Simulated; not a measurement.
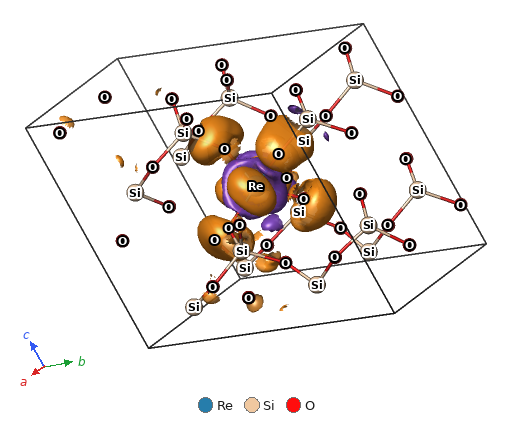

Figure. Re on a silicon site in SiO2 (48-site supercell, charge +1 at the neutral defect's positions). Change of density from the neutral defect, for each electron removed, positive where density is lost: orange surfaces at +0.01 and purple ones at −0.01 1/Å³, in the supercell (defect at the centre) seen at an oblique angle (the regions close to the nuclei are left out). Cores are masked to 0.9 Å (Re), 0.8 Å (Si) and 0.6 Å (O).

Host space group I-42d; k mesh 2×2×2, Gaussian smearing of 0.05 eV; spin-polarised; the charge is compensated by a uniform background, with no correction for the cell's size. The whole host distorts in the relaxation (its database cell isn't a minimum at this level), so more than the defect changes. The Re atom has relaxed 0.4 Å away from where it was put; distances are from its end position. Periodic copies of the defect are only 9.5 Å apart, so its states may overlap. The defect started at one place with small seeded moments; other sites and spin states weren't tried.

Computed with an electronic-structure code, DFT PBE, scalar-relativistic, plane waves, PAW.

In a PAW calculation such maps are meaningful between the atoms, not at the nuclei.

**Where does the charge come from or go?**

The map is the change of the whole density, so it holds the host's screening as well as the carrier: about 70 % of it stands above the even share that like atoms far from the site hold, and about 60 % lies on the five atoms within 2.0 Å of the site, out of 48. The largest shares are on the Re atom at the site (20 %) and four O atoms 1.9 Å from the site (40 % together).
- Shares are sums over atomic cells sized by the Bader volumes.
- The moment goes from 1.0 to 2.0 μB.
- The moment changes by about one μB, so the electron removed is of one spin; this alone doesn't say whether it belongs to the defect or to a host band.

Run times: 4.7 min (charged defect), 9.6 s (perfect supercell) and 3.9 min (neutral defect), on 4 threads of Arm Neoverse V1 (shared host).
